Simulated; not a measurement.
## Geometry relaxation, with input and output: GdSi7O16 (part 3 of 3)

The same run, continued: GdSi7O16 (defect cell, 24 atoms in the cell); DFT PBEsol, scalar-relativistic, plane waves, PAW, spin-polarised; cutoff 420 eV, 2×2×2 k-mesh, Gaussian smearing of 0.02 eV, collinear spins. The structure derives from a Materials Project entry. It belongs to a series of runs on one base structure; here: Gd_Si, charge +0, atoms relaxed at the host's cell.

Geometry of the input (Å; fractional positions):
```
-4.9818  -4.9818  0.0000
-4.9818  4.9818  0.0000
0.0000  0.0000  -7.3354
Gd 0.5000  0.0000  0.5000
Si 0.5000  0.5000  0.0000
Si 1.0000  0.5000  0.5000
Si 1.0000  1.0000  0.0000
Si 0.2500  0.2500  0.2500
Si 0.2500  0.7500  0.7500
Si 0.7500  0.7500  0.2500
Si 0.7500  0.2500  0.7500
O  0.3268  0.0768  0.3750
O  0.3268  0.5768  0.8750
O  0.8268  0.5768  0.3750
O  0.8268  0.0768  0.8750
O  0.0768  0.1732  0.1250
O  0.0768  0.6732  0.6250
O  0.5768  0.6732  0.1250
O  0.5768  0.1732  0.6250
O  0.4232  0.3268  0.1250
O  0.4232  0.8268  0.6250
O  0.9232  0.8268  0.1250
O  0.9232  0.3268  0.6250
O  0.1732  0.4232  0.3750
O  0.1732  0.9232  0.8750
O  0.6732  0.9232  0.3750
O  0.6732  0.4232  0.8750
```

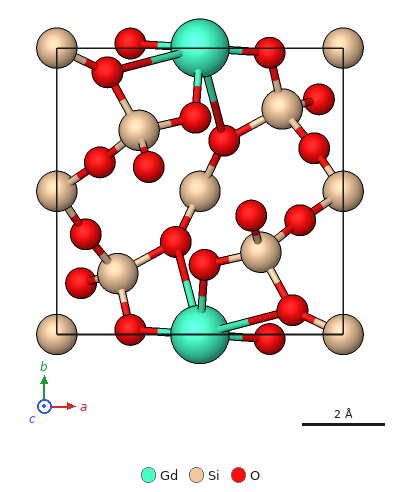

The geometry at step 9 of the log (ball-and-stick view of the cell of the calculation, along the c axis).

File populations.tsv
```
# site	symbol	l	j	q_up	q_dn
# orbitals = lowdin
# n_electrons = 142.000000
# spilling = 0.011620
# projection_atom_Gd: [Kr 4d10] 4f7 5s2 5p6 5d1 6s2
0	Gd	0_5S	-	0.989036	0.989897
0	Gd	0_6S	-	0.141819	0.120698
0	Gd	1_5P	-	2.980510	2.977421
0	Gd	2_5D	-	0.846726	0.739355
0	Gd	3_4F	-	6.929647	0.149743
1	Si	0_3S	-	0.350147	0.349771
1	Si	1_3P	-	0.763090	0.761751
2	Si	0_3S	-	0.344573	0.343019
2	Si	1_3P	-	0.765989	0.759883
3	Si	0_3S	-	0.350147	0.349771
3	Si	1_3P	-	0.763090	0.761751
4	Si	0_3S	-	0.352667	0.351049
4	Si	1_3P	-	0.782187	0.775915
5	Si	0_3S	-	0.352667	0.351049
5	Si	1_3P	-	0.782187	0.775915
6	Si	0_3S	-	0.352667	0.351049
6	Si	1_3P	-	0.782187	0.775915
7	Si	0_3S	-	0.352667	0.351049
7	Si	1_3P	-	0.782187	0.775915
8	O	0_2S	-	0.838675	0.840985
8	O	1_2P	-	2.406600	2.564092
9	O	0_2S	-	0.802165	0.802303
9	O	1_2P	-	2.572286	2.590730
10	O	0_2S	-	0.798456	0.799175
10	O	1_2P	-	2.549556	2.605350
11	O	0_2S	-	0.802974	0.802447
11	O	1_2P	-	2.580410	2.587504
12	O	0_2S	-	0.802165	0.802303
12	O	1_2P	-	2.572286	2.590730
13	O	0_2S	-	0.798456	0.799175
13	O	1_2P	-	2.549556	2.605350
14	O	0_2S	-	0.802974	0.802447
14	O	1_2P	-	2.580410	2.587504
15	O	0_2S	-	0.838675	0.840985
15	O	1_2P	-	2.406600	2.564092
16	O	0_2S	-	0.802974	0.802447
16	O	1_2P	-	2.580410	2.587504
17	O	0_2S	-	0.838675	0.840985
17	O	1_2P	-	2.406600	2.564092
18	O	0_2S	-	0.802165	0.802303
18	O	1_2P	-	2.572286	2.590730
19	O	0_2S	-	0.798456	0.799175
19	O	1_2P	-	2.549556	2.605350
20	O	0_2S	-	0.798456	0.799175
20	O	1_2P	-	2.549556	2.605350
21	O	0_2S	-	0.802974	0.802447
21	O	1_2P	-	2.580410	2.587504
22	O	0_2S	-	0.838675	0.840985
22	O	1_2P	-	2.406600	2.564092
23	O	0_2S	-	0.802165	0.802303
23	O	1_2P	-	2.572286	2.590730
```

Trajectory as extended XYZ (Å, eV, eV/Å), 4 of the 13 frames kept, from step=1 to step=13
```
24
Lattice="-4.9818 -4.9818 0.0000 -4.9818 4.9818 0.0000 0.0000 0.0000 -7.3354" Properties=species:S:1:pos:R:3:forces:R:3 step=1 energy=-22561.28746
Gd   -2.4909   -2.4909   -3.6677    0.0000   0.0000   0.0000
Si   -4.9818    0.0000    0.0000    0.0000   0.0000   0.1534
Si   -7.4726   -2.4909   -3.6677    0.0000   0.0000   0.0000
Si   -9.9635    0.0000    0.0000    0.0000   0.0000  -0.1534
Si   -2.4909    0.0000   -1.8339    0.2567   0.5498   0.3547
Si   -4.9818    2.4909   -5.5016    0.5498  -0.2567  -0.3547
Si   -7.4726    0.0000   -1.8339   -0.2567  -0.5498   0.3547
Si   -4.9818   -2.4909   -5.5016   -0.5498   0.2567  -0.3547
O    -2.0105   -1.2454   -2.7508    6.4207  16.8405  12.4344
O    -4.5014    1.2454   -6.4185    0.1634  -0.1320  -0.2497
O    -6.9922   -1.2454   -2.7508    0.1114  -0.1148  -0.0412
O    -4.5014   -3.7363   -6.4185    0.0809  -0.0434   0.0557
O    -1.2454    0.4804   -0.9169    0.1320   0.1634   0.2497
O    -3.7363    2.9713   -4.5846    0.1148   0.1114   0.0412
O    -6.2272    0.4804   -0.9169    0.0434   0.0809  -0.0557
O    -3.7363   -2.0105   -4.5846  -16.8405   6.4207 -12.4344
O    -3.7363   -0.4804   -0.9169   -0.0434  -0.0809  -0.0557
O    -6.2272    2.0105   -4.5846   16.8405  -6.4207 -12.4344
O    -8.7181   -0.4804   -0.9169   -0.1320  -0.1634   0.2497
O    -6.2272   -2.9713   -4.5846   -0.1148  -0.1114   0.0412
O    -2.9713    1.2454   -2.7508   -0.1114   0.1148  -0.0412
O    -5.4621    3.7363   -6.4185   -0.0809   0.0434   0.0557
O    -7.9530    1.2454   -2.7508   -6.4207 -16.8405  12.4344
O    -5.4621   -1.2454   -6.4185   -0.1634   0.1320  -0.2497
24
Lattice="-4.9818 -4.9818 0.0000 -4.9818 4.9818 0.0000 0.0000 0.0000 -7.3354" Properties=species:S:1:pos:R:3:forces:R:3 step=5 energy=-22576.26883
Gd   -2.4909   -2.4909   -3.6677    0.0000   0.0000   0.0000
Si   -4.9818    0.0000   -0.2213    0.0000   0.0000   0.2260
Si   -7.4726   -2.4909   -3.6677    0.0000   0.0000   0.0000
Si   -9.9635    0.0000    0.2213    0.0000   0.0000  -0.2260
Si   -2.3252    0.0881   -1.7193    0.1966   0.0625   0.3155
Si   -4.8937    2.3252   -5.6161    0.0625  -0.1966  -0.3155
Si   -7.6383   -0.0881   -1.7193   -0.1966  -0.0625   0.3155
Si   -5.0698   -2.3252   -5.6161   -0.0625   0.1966  -0.3155
O    -1.5121   -1.0516   -2.5106   -0.0885   0.2301  -0.0715
O    -4.3320    1.2414   -6.7079   -0.1912   0.2035  -0.1280
O    -7.0781   -1.2461   -2.7120   -0.2024  -0.0545  -0.0243
O    -4.4284   -3.6922   -6.2690   -0.0516  -0.1355   0.0607
O    -1.2414    0.6497   -0.6275   -0.2035  -0.1912   0.1280
O    -3.7356    2.8854   -4.6234    0.0545  -0.2024   0.0243
O    -6.2713    0.5533   -1.0664    0.1355  -0.0516  -0.0607
O    -3.9302   -1.5121   -4.8248   -0.2301  -0.0885   0.0715
O    -3.6922   -0.5533   -1.0664   -0.1355   0.0516  -0.0607
O    -6.0333    1.5121   -4.8248    0.2301   0.0885   0.0715
O    -8.7221   -0.6497   -0.6275    0.2035   0.1912   0.1280
O    -6.2279   -2.8854   -4.6234   -0.0545   0.2024   0.0243
O    -2.8854    1.2461   -2.7120    0.2024   0.0545  -0.0243
O    -5.5351    3.6922   -6.2690    0.0516   0.1355   0.0607
O    -8.4514    1.0516   -2.5106    0.0885  -0.2301  -0.0715
O    -5.6315   -1.2414   -6.7079    0.1912  -0.2035  -0.1280
24
Lattice="-4.9818 -4.9818 0.0000 -4.9818 4.9818 0.0000 0.0000 0.0000 -7.3354" Properties=species:S:1:pos:R:3:forces:R:3 step=9 energy=-22576.58771
Gd   -2.4909   -2.4909   -3.6677    0.0000   0.0000   0.0000
Si   -4.9818    0.0000   -0.5065    0.0000   0.0000   0.0471
Si   -7.4726   -2.4909   -3.6677    0.0000   0.0000   0.0000
Si   -9.9635    0.0000    0.5065    0.0000   0.0000  -0.0471
Si   -2.1198   -0.0017   -1.6670   -0.1554   0.2282  -0.0532
Si   -4.9835    2.1198   -5.6684    0.2282   0.1554   0.0532
Si   -7.8437    0.0017   -1.6670    0.1554  -0.2282  -0.0532
Si   -4.9800   -2.1198   -5.6684   -0.2282  -0.1554   0.0532
O    -1.3598   -1.2004   -2.4174   -0.0199   0.1043   0.1797
O    -4.5127    1.3136   -7.0002   -0.1055   0.0319   0.1623
O    -7.7172   -1.2385   -2.6931   -0.1513  -0.1685  -0.1757
O    -4.5217   -3.6792   -5.9660   -0.1255   0.2042   0.0245
O    -1.3136    0.4691   -0.3352   -0.0319  -0.1055  -0.1623
O    -3.7432    2.2463   -4.6424    0.1685  -0.1513   0.1757
O    -6.2843    0.4601   -1.3694   -0.2042  -0.1255  -0.0245
O    -3.7814   -1.3598   -4.9180   -0.1043  -0.0199  -0.1797
O    -3.6792   -0.4601   -1.3694    0.2042   0.1255  -0.0245
O    -6.1821    1.3598   -4.9180    0.1043   0.0199  -0.1797
O    -8.6499   -0.4691   -0.3352    0.0319   0.1055  -0.1623
O    -6.2203   -2.2463   -4.6424   -0.1685   0.1513   0.1757
O    -2.2463    1.2385   -2.6931    0.1513   0.1685  -0.1757
O    -5.4418    3.6792   -5.9660    0.1255  -0.2042   0.0245
O    -8.6037    1.2004   -2.4174    0.0199  -0.1043   0.1797
O    -5.4508   -1.3136   -7.0002    0.1055  -0.0319   0.1623
24
Lattice="-4.9818 -4.9818 0.0000 -4.9818 4.9818 0.0000 0.0000 0.0000 -7.3354" Properties=species:S:1:pos:R:3:forces:R:3 step=13 energy=-22576.86153
Gd   -2.4909   -2.4909   -3.6677    0.0000   0.0000   0.0000
Si   -4.9818    0.0000   -0.5902    0.0000   0.0000  -0.0113
Si   -7.4726   -2.4909   -3.6677    0.0000   0.0000   0.0000
Si   -9.9635    0.0000    0.5902    0.0000   0.0000   0.0113
Si   -2.0581    0.0686   -1.7053   -0.0037   0.0047  -0.0004
Si   -4.9131    2.0581   -5.6301    0.0047   0.0037   0.0004
Si   -7.9054   -0.0686   -1.7053    0.0037  -0.0047  -0.0004
Si   -5.0504   -2.0581   -5.6301   -0.0047  -0.0037   0.0004
O    -1.3695   -1.1898   -2.4207    0.0026  -0.0026   0.0007
O    -4.6407    1.3340   -7.0586    0.0021   0.0042   0.0060
O    -8.0644   -1.3517   -2.6890    0.0010  -0.0031   0.0033
O    -4.7312   -3.6606   -5.8255   -0.0016  -0.0031  -0.0004
O    -1.3340    0.3410   -0.2769   -0.0042   0.0021  -0.0060
O    -3.6300    1.8991   -4.6464    0.0031   0.0010  -0.0033
O    -6.3029    0.2506   -1.5100    0.0031  -0.0016   0.0004
O    -3.7920   -1.3695   -4.9147    0.0026   0.0026  -0.0007
O    -3.6606   -0.2506   -1.5100   -0.0031   0.0016   0.0004
O    -6.1715    1.3695   -4.9147   -0.0026  -0.0026  -0.0007
O    -8.6295   -0.3410   -0.2769    0.0042  -0.0021  -0.0060
O    -6.3335   -1.8991   -4.6464   -0.0031  -0.0010  -0.0033
O    -1.8991    1.3517   -2.6890   -0.0010   0.0031   0.0033
O    -5.2323    3.6606   -5.8255    0.0016   0.0031  -0.0004
O    -8.5940    1.1898   -2.4207   -0.0026   0.0026   0.0007
O    -5.3228   -1.3340   -7.0586   -0.0021  -0.0042   0.0060
```

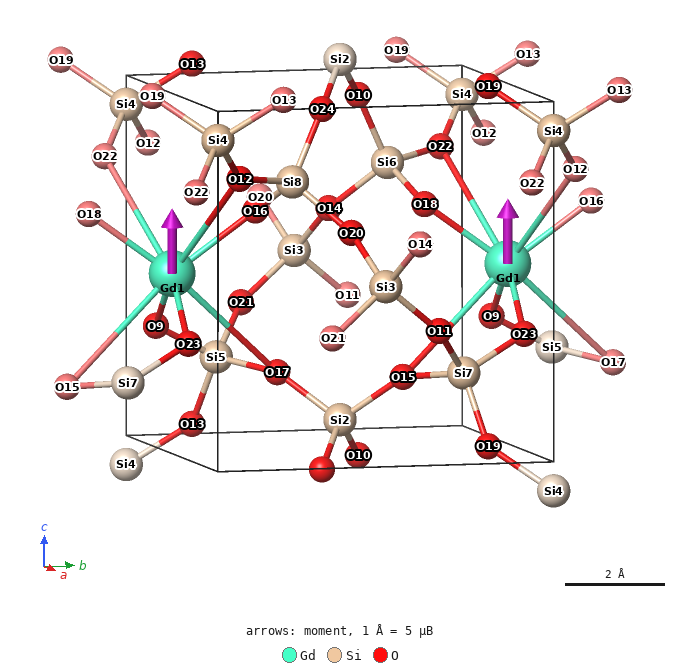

Magnetic moments of the sites as pink arrows (ball-and-stick view of the cell of the calculation, seen slightly off an axis; neighbours outside the cell are drawn fainter; atoms are numbered from 1 in the order of the input); small moments hardly show. The run is collinear, so the axis drawn is arbitrary. Site moments: Gd1 (6.64 μB); O9, O16, O18, O23 (−0.12 μB). They are counted near the atoms and needn't add up to the moment of the cell.

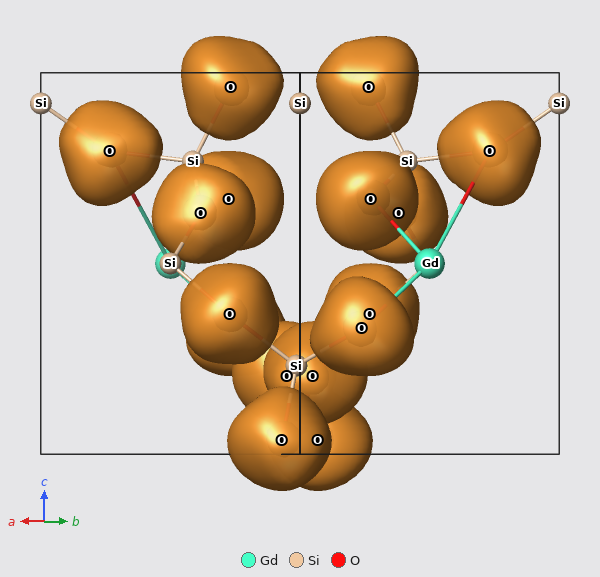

Isosurface of the electron localisation function at 0.65 (orange), seen along [110]. Only the valence region is drawn (cores and ρ < 0.01 e/Å³ removed). Sticks mark near contacts. The outline is the calculation cell. Values along some short contacts: Gd–O (2.12 Å): the ELF peaks at about 0.85 in the valence shell of O, 0.6 Å from its nucleus, and drops to about 0.20 between the two atoms. The fields are those of the smooth PAW valence density.

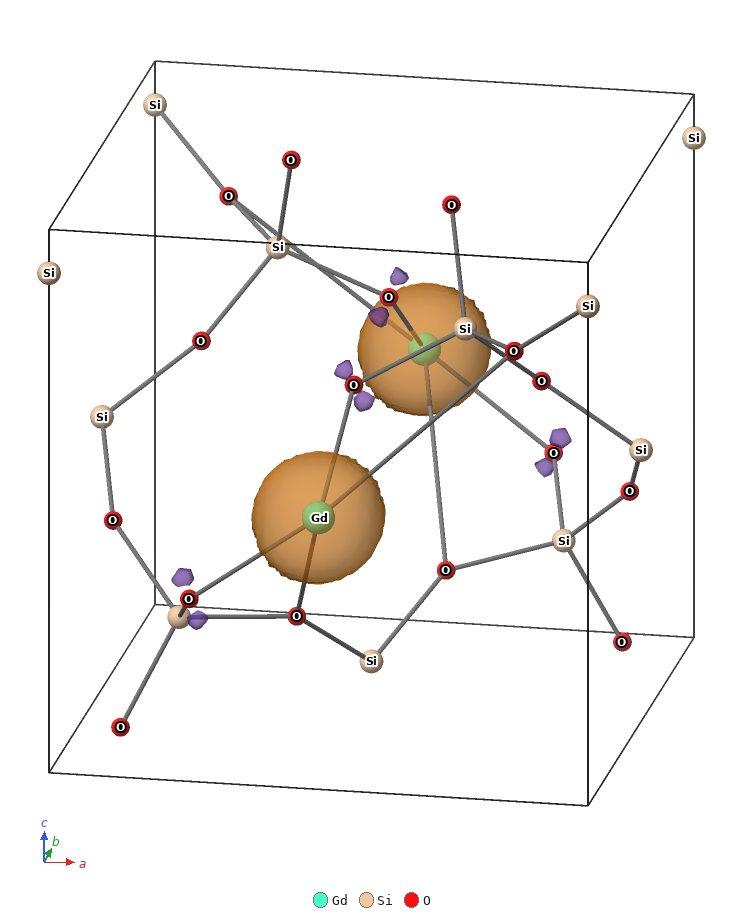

Isosurfaces of the spin density at +0.3 (orange) and −0.3 e/Å³ (purple), seen at an oblique angle. Sticks mark near contacts. The outline is the calculation cell. The largest spin moments sit on Gd: +6.6 μB in one cell of 24 atoms: a single local moment. The cell of the calculation (24 atoms) carries 6.0 μB net.

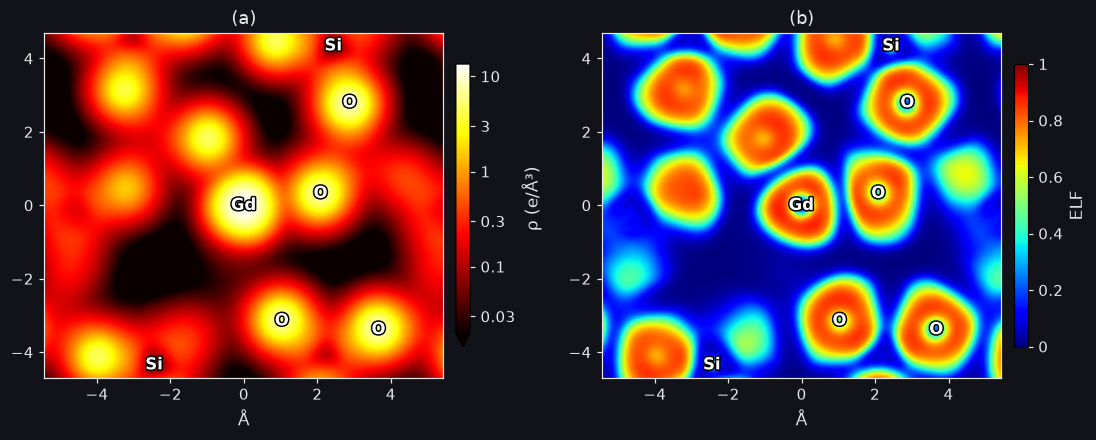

(a) valence charge density (pseudo); (b) electron localisation function on the (111) plane of the calculation cell. The section cuts through Gd, Si and O sites. Gd–O (2.12 Å): the density is about 0.74 e/Å³ at the midpoint; the ELF peaks at about 0.85 in the valence shell of O, 0.6 Å from its nucleus, and drops to about 0.20 between the two atoms. Away from the nuclei the density in this plane falls to 0.003 e/Å³ at its lowest. The strong features right at Gd lie inside the PAW spheres (semicore, d or f shells) and say nothing about bonding.

The PBEsol relaxation behind this (24 atoms in its input) took 32 s on 8 threads of Arm Neoverse V1, with a peak memory of 0.76 GiB. The command was `dft run input.yaml --threads 8 --pin off --max-ram 16384MiB --backend cpu --events-out ev --progress --plain --runs-dir out`. The machine was shared with other jobs. The program was a development build.
